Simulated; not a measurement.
# Geometry relaxation of SiP$_{12}$F$_{2}$ (part 3 of 3)

SiP$_{12}$F$_{2}$ (slab, 15 atoms in the cell); DFT PBE+D3(BJ), scalar-relativistic, plane waves, PAW, no spin polarisation; cutoff 420 eV, 5×6×1 k-mesh, Gaussian smearing of 0.1 eV. The structure derives from an entry of the Crystallography Open Database. The input holds or restrains some coordinates. It belongs to a series of runs on one base structure; here: SiF2 put at a bridge P-P site.

Geometry of the input (Å; fractional positions):
```
6.6450  0.0000  0.0000
-1.6613  5.0958  0.0000
0.0000  0.0000  25.6423
P  0.4468  0.7872  0.3315
P  0.9468  0.7872  0.3315
P  0.1968  0.7872  0.3894
P  0.6968  0.7872  0.3894
P  0.3032  0.2128  0.4127
P  0.8032  0.2128  0.4127
P  0.0479  0.1918  0.4709
P  0.5479  0.1918  0.4709
P  0.4397  0.7620  0.4847
P  0.9397  0.7620  0.4847
P  0.1712  0.6887  0.5383
P  0.6712  0.6887  0.5383
Si 0.6712  0.1887  0.5500
F  0.8587  0.3455  0.5887
F  0.4837  0.0318  0.5887
```

### Trajectory as extended XYZ, continued
```
15
Lattice="6.6450 0.0000 0.0000 -1.6613 5.0958 0.0000 0.0000 0.0000 25.6423" Properties=species:S:1:pos:R:3:forces:R:3 step=3 energy=-11322.88784
P     1.6613    4.0116    8.5000   -0.0278  -0.0828   0.9868
P     4.9838    4.0116    8.5000    0.0411   0.2366   0.9979
P     0.0000    4.0116    9.9842    0.0293  -0.2216  -0.9893
P     3.3225    4.0116    9.9842   -0.0256  -0.0580  -1.1469
P     1.6613    1.0842   10.5834   -0.3472   0.3374   0.0894
P     4.9838    1.0842   10.5834    0.2456   0.2431   0.0108
P    -0.0127    0.9335   12.0897    0.0903  -0.1071  -0.0625
P     3.3599    0.8628   12.0715   -0.0537   0.1269  -0.0378
P     1.6263    3.7309   12.2999    0.1236  -0.0997  -0.0732
P     5.0140    3.8347   12.3531    0.0029   0.0313  -0.1022
P     0.0212    3.4968   13.7316    0.0318   0.0451   0.0344
P     3.3141    3.7060   13.8065   -0.0804  -0.1963   0.0650
Si    4.2800    0.7572   14.2357   -1.1588  -0.4721   1.3153
F     5.2010    1.6448   15.2135   -0.0490  -0.3098  -0.1557
F     2.9733    0.4625   15.2466    1.1769   0.5285  -0.9330
15
Lattice="6.6450 0.0000 0.0000 -1.6613 5.0958 0.0000 0.0000 0.0000 25.6423" Properties=species:S:1:pos:R:3:forces:R:3 step=4 energy=-11322.97851
P     1.6613    4.0116    8.5000   -0.0258  -0.1197   0.9793
P     4.9838    4.0116    8.5000    0.0416   0.1864   1.0024
P     0.0000    4.0116    9.9842    0.0392  -0.2298  -1.0799
P     3.3225    4.0116    9.9842   -0.0210  -0.0637  -1.2632
P     1.6613    1.0842   10.5834   -0.2731   0.1847   0.2992
P     4.9838    1.0842   10.5834    0.2123   0.0885   0.1461
P    -0.0065    0.8664   12.0773   -0.0275  -0.0428   0.0904
P     3.3625    0.7924   12.0799    0.1940  -0.0037   0.1090
P     1.6308    3.6395   12.2572   -0.0327   0.0416  -0.1972
P     5.0114    3.7587   12.3240    0.0629   0.1187  -0.1970
P     0.0230    3.4341   13.6986    0.1173  -0.0122   0.0130
P     3.3064    3.5333   13.7714   -0.3380   0.3863   0.2184
Si    4.2293    0.5693   14.2818   -0.3067   0.1608  -0.1254
F     5.1704    1.5763   15.1229   -0.0887  -0.6016  -0.0375
F     2.8776    0.5643   15.1715    0.4461  -0.0909   0.0414
15
Lattice="6.6450 0.0000 0.0000 -1.6613 5.0958 0.0000 0.0000 0.0000 25.6423" Properties=species:S:1:pos:R:3:forces:R:3 step=5 energy=-11323.06330
P     1.6613    4.0116    8.5000   -0.0231  -0.1146   0.9343
P     4.9838    4.0116    8.5000    0.0316   0.1845   0.9785
P     0.0000    4.0116    9.9842    0.0508  -0.2289  -1.1380
P     3.3225    4.0116    9.9842   -0.0314  -0.0900  -1.3020
P     1.6613    1.0842   10.5834   -0.3071   0.2827   0.2876
P     4.9838    1.0842   10.5834    0.2665   0.1815  -0.0113
P    -0.0120    0.8487   12.0733    0.0325   0.0450   0.1724
P     3.3731    0.7847   12.0709   -0.0559  -0.0354   0.0179
P     1.6157    3.6314   12.1562    0.0229  -0.1444   0.1354
P     4.9942    3.7478   12.2661   -0.0499  -0.1139   0.1198
P     0.0273    3.3972   13.6249    0.0139   0.0010  -0.0734
P     3.2625    3.4726   13.7347   -0.0550   0.3228  -0.2535
Si    4.2134    0.4979   14.2224   -0.0072  -0.1215   0.2462
F     5.2346    1.3935   15.0733    0.1393  -0.0958  -0.0811
F     2.9582    0.4773   15.2234   -0.0280  -0.0721  -0.0327
15
Lattice="6.6450 0.0000 0.0000 -1.6613 5.0958 0.0000 0.0000 0.0000 25.6423" Properties=species:S:1:pos:R:3:forces:R:3 step=6 energy=-11323.08756
P     1.6613    4.0116    8.5000   -0.0258  -0.1251   0.9228
P     4.9838    4.0116    8.5000    0.0322   0.1563   0.9712
P     0.0000    4.0116    9.9842    0.0471  -0.2385  -1.1675
P     3.3225    4.0116    9.9842   -0.0260  -0.1003  -1.3246
P     1.6613    1.0842   10.5834   -0.2793   0.2464   0.4299
P     4.9838    1.0842   10.5834    0.2481   0.1124   0.1610
P    -0.0088    0.8272   12.0822    0.0230   0.0074   0.0642
P     3.3722    0.7468   12.0776   -0.0341  -0.0752   0.0537
P     1.6100    3.5835   12.1367    0.0463   0.0195  -0.0411
P     4.9983    3.7168   12.2528   -0.0499  -0.0007  -0.0103
P     0.0283    3.3600   13.6096   -0.0035  -0.0055   0.0276
P     3.2598    3.4365   13.6947    0.0296  -0.0479  -0.0650
Si    4.2161    0.4153   14.2413    0.0201   0.1858   0.1694
F     5.2969    1.2776   15.0572    0.0012  -0.0681  -0.1175
F     2.9944    0.4195   15.2803   -0.0293  -0.0658  -0.0743
15
Lattice="6.6450 0.0000 0.0000 -1.6613 5.0958 0.0000 0.0000 0.0000 25.6423" Properties=species:S:1:pos:R:3:forces:R:3 step=7 energy=-11323.09116
P     1.6613    4.0116    8.5000   -0.0258  -0.1239   0.9129
P     4.9838    4.0116    8.5000    0.0367   0.1473   0.9620
P     0.0000    4.0116    9.9842    0.0411  -0.2472  -1.1888
P     3.3225    4.0116    9.9842   -0.0177  -0.0979  -1.3310
P     1.6613    1.0842   10.5834   -0.2713   0.2519   0.4572
P     4.9838    1.0842   10.5834    0.2406   0.1090   0.1999
P    -0.0070    0.8234   12.0861    0.0060  -0.0057   0.0322
P     3.3704    0.7317   12.0773   -0.0195  -0.0474   0.0166
P     1.6129    3.5698   12.1189    0.0258   0.0307  -0.0502
P     4.9990    3.7104   12.2395   -0.0208   0.0008  -0.0213
P     0.0311    3.3499   13.5953   -0.0089  -0.0087   0.0219
P     3.2616    3.4208   13.6735    0.0238  -0.0292   0.0006
Si    4.2204    0.4016   14.2357    0.0797   0.1054   0.0861
F     5.3160    1.2520   15.0419   -0.0122  -0.0386  -0.0831
F     3.0079    0.4006   15.2806   -0.0773  -0.0466  -0.0148
15
Lattice="6.6450 0.0000 0.0000 -1.6613 5.0958 0.0000 0.0000 0.0000 25.6423" Properties=species:S:1:pos:R:3:forces:R:3 step=8 energy=-11323.09406
P     1.6613    4.0116    8.5000   -0.0185  -0.1041   0.8814
P     4.9838    4.0116    8.5000    0.0354   0.1317   0.9366
P     0.0000    4.0116    9.9842    0.0334  -0.2627  -1.1895
P     3.3225    4.0116    9.9842   -0.0021  -0.1193  -1.3455
P     1.6613    1.0842   10.5834   -0.2676   0.2725   0.4776
P     4.9838    1.0842   10.5834    0.2305   0.1114   0.2249
P    -0.0063    0.8137   12.0916    0.0145   0.0115   0.0304
P     3.3677    0.7129   12.0710   -0.0294   0.0052   0.0518
P     1.6216    3.5530   12.0844    0.0005  -0.0192  -0.0282
P     4.9936    3.6964   12.2176    0.0067  -0.0376  -0.0259
P     0.0332    3.2821   13.5526    0.0148   0.0114   0.0253
P     3.2623    3.3975   13.6525   -0.0126  -0.0214  -0.0054
Si    4.2022    0.3691   14.2296    0.0183   0.0276  -0.0073
F     5.2857    1.2298   15.0350    0.0316   0.0109  -0.0155
F     2.9826    0.3425   15.2660   -0.0556  -0.0179  -0.0109
15
Lattice="6.6450 0.0000 0.0000 -1.6613 5.0958 0.0000 0.0000 0.0000 25.6423" Properties=species:S:1:pos:R:3:forces:R:3 step=9 energy=-11323.09521
P     1.6613    4.0116    8.5000   -0.0147  -0.1004   0.8559
P     4.9838    4.0116    8.5000    0.0396   0.1160   0.9243
P     0.0000    4.0116    9.9842    0.0355  -0.2646  -1.2098
P     3.3225    4.0116    9.9842   -0.0016  -0.1267  -1.3616
P     1.6613    1.0842   10.5834   -0.2919   0.2784   0.5066
P     4.9838    1.0842   10.5834    0.2349   0.0874   0.2924
P    -0.0039    0.7932   12.0969    0.0122   0.0418   0.0063
P     3.3626    0.7000   12.0687    0.0029   0.0180   0.0017
P     1.6241    3.5386   12.0515   -0.0040  -0.0337   0.0349
P     4.9986    3.6689   12.1980   -0.0029   0.0081  -0.0200
P     0.0433    3.2428   13.5290    0.0006  -0.0046  -0.0281
P     3.2602    3.3772   13.6260   -0.0170  -0.0154   0.0175
Si    4.1949    0.3463   14.2190   -0.0014  -0.0458  -0.0676
F     5.2734    1.2100   15.0245    0.0336   0.0341   0.0272
F     2.9670    0.3057   15.2452   -0.0260   0.0075   0.0202
15
Lattice="6.6450 0.0000 0.0000 -1.6613 5.0958 0.0000 0.0000 0.0000 25.6423" Properties=species:S:1:pos:R:3:forces:R:3 step=10 energy=-11323.09548
P     1.6613    4.0116    8.5000   -0.0150  -0.0889   0.8490
P     4.9838    4.0116    8.5000    0.0386   0.1071   0.9141
P     0.0000    4.0116    9.9842    0.0207  -0.2750  -1.2132
P     3.3225    4.0116    9.9842    0.0166  -0.1276  -1.3582
P     1.6613    1.0842   10.5834   -0.2815   0.2902   0.5145
P     4.9838    1.0842   10.5834    0.2129   0.1009   0.3112
P    -0.0023    0.8009   12.1022   -0.0224  -0.0160  -0.0131
P     3.3605    0.6892   12.0658    0.0294   0.0146  -0.0091
P     1.6232    3.5242   12.0402   -0.0061   0.0169   0.0072
P     4.9905    3.6715   12.1847    0.0094  -0.0254   0.0128
P     0.0363    3.2287   13.5113   -0.0043  -0.0187  -0.0093
P     3.2564    3.3574   13.6184    0.0028   0.0259  -0.0092
Si    4.1911    0.3254   14.2112   -0.0351  -0.0334  -0.0584
F     5.2656    1.1963   15.0145    0.0322   0.0245   0.0377
F     2.9562    0.2903   15.2304    0.0019   0.0047   0.0239
15
Lattice="6.6450 0.0000 0.0000 -1.6613 5.0958 0.0000 0.0000 0.0000 25.6423" Properties=species:S:1:pos:R:3:forces:R:3 step=11 energy=-11323.09473 accepted=F
P     1.6613    4.0116    8.5000   -0.0130  -0.0886   0.8395
P     4.9838    4.0116    8.5000    0.0334   0.1035   0.9161
P     0.0000    4.0116    9.9842    0.0370  -0.2616  -1.2064
P     3.3225    4.0116    9.9842    0.0029  -0.1386  -1.3695
P     1.6613    1.0842   10.5834   -0.2791   0.2971   0.5362
P     4.9838    1.0842   10.5834    0.2358   0.1027   0.2925
P    -0.0049    0.7931   12.0990    0.0417   0.0094   0.0018
P     3.3655    0.6922   12.0669   -0.0915   0.0073  -0.0875
P     1.6240    3.5251   12.0316    0.0043   0.0008   0.0043
P     4.9902    3.6623   12.1878    0.0010   0.0135  -0.0021
P     0.0441    3.2112   13.5040   -0.0179  -0.0074   0.0132
P     3.2490    3.3649   13.6172    0.0058  -0.0258   0.0035
Si    4.1663    0.3253   14.2064    0.0342   0.0016   0.0586
F     5.2463    1.2046   14.9966    0.0070   0.0025   0.0132
F     2.9407    0.3012   15.2374   -0.0017  -0.0161  -0.0135
15
Lattice="6.6450 0.0000 0.0000 -1.6613 5.0958 0.0000 0.0000 0.0000 25.6423" Properties=species:S:1:pos:R:3:forces:R:3 step=12 energy=-11323.09599
P     1.6613    4.0116    8.5000   -0.0134  -0.0890   0.8460
P     4.9838    4.0116    8.5000    0.0371   0.1072   0.9148
P     0.0000    4.0116    9.9842    0.0263  -0.2725  -1.2095
P     3.3225    4.0116    9.9842    0.0097  -0.1361  -1.3614
P     1.6613    1.0842   10.5834   -0.2871   0.2932   0.5004
P     4.9838    1.0842   10.5834    0.2233   0.0980   0.2970
P    -0.0025    0.7956   12.0998   -0.0079  -0.0067   0.0103
P     3.3609    0.6931   12.0643    0.0075  -0.0033   0.0090
P     1.6225    3.5260   12.0399    0.0016   0.0095  -0.0023
P     4.9916    3.6646   12.1858   -0.0074   0.0021  -0.0100
P     0.0375    3.2157   13.5090    0.0065  -0.0079   0.0019
P     3.2551    3.3602   13.6175   -0.0011   0.0037   0.0002
Si    4.1859    0.3258   14.2096   -0.0105  -0.0178  -0.0131
F     5.2617    1.1957   15.0143    0.0130   0.0161   0.0189
F     2.9541    0.2873   15.2332    0.0024   0.0034  -0.0020
```

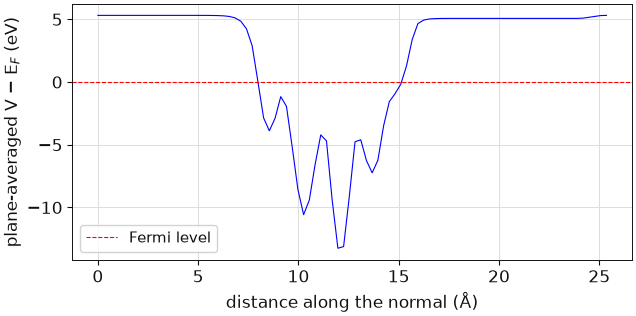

Plane average of the electrostatic potential energy of an electron across the cell, from the Fermi level. The vacuum level lies 5.08 eV above the Fermi level on the upper side and 5.32 eV on the lower.

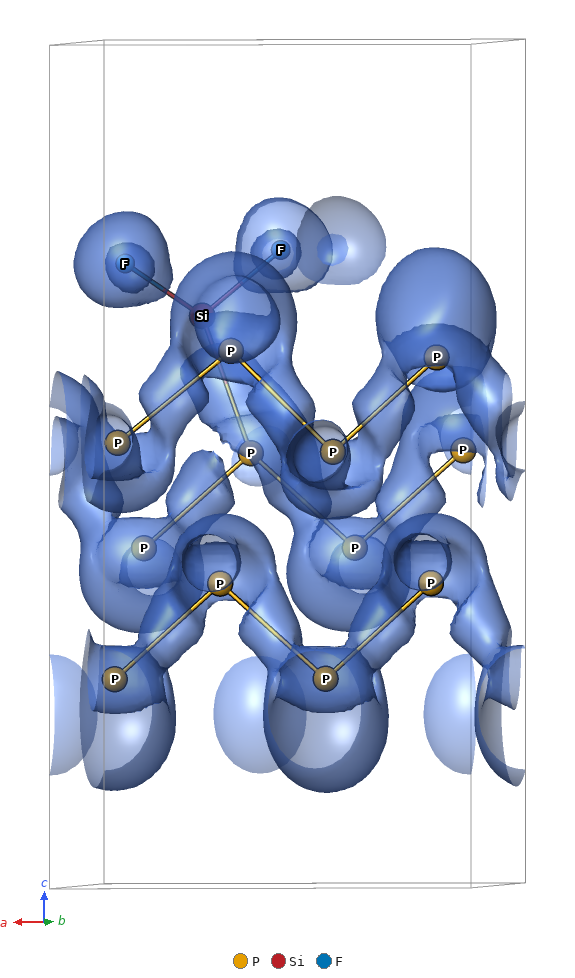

Isosurface of the electron localisation function at 0.75 (blue), seen at an oblique angle. Only the valence region is drawn (cores and ρ < 0.01 e/Å³ removed). Sticks mark near contacts. Values along some short contacts: P–P (2.18 Å): the ELF peaks at about 0.90 between the atoms, which marks localised, shared-pair bonding. The fields are those of the smooth PAW valence density.

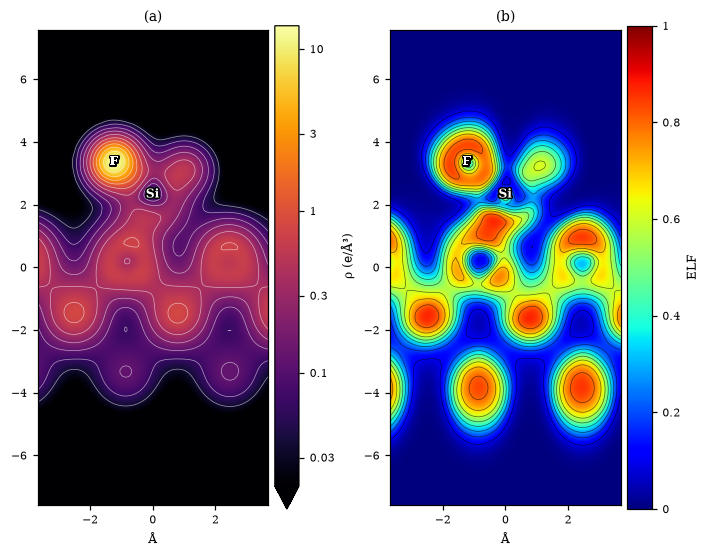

(a) valence charge density (pseudo); (b) electron localisation function on the (010) plane of the calculation cell, a cut from vacuum to vacuum. Atoms in the plane: Si and F. The density dies away to nearly zero in the vacuum.

### Summary

| quantity | value |
| --- | --- |
| outcome | converged under the restraints of the input |
| electrons treated | 78 |
| free energy | −11323.0960 eV |
| work function, top face | 5.08 eV |
| work function, bottom face | 5.32 eV |
| Fermi energy | −1.437 eV |
| gap on the k-point mesh | none (metallic) |
| final volume | 868.29 Å³ |
| work function (upper face) | 5.08 eV |
| largest force (length of the vector) at the end, held atoms and coordinates included | 1.368 eV/Å |
| wall time | 4.9 min (CPU time 9.7 min) |
| peak memory | 1.4 GiB |

The program warns: the exchange-correlation potential is rough where the density is thin.

Hardware: 2 threads of Intel Xeon 6975P-C (Granite Rapids). The host was shared, and the program was a development build.
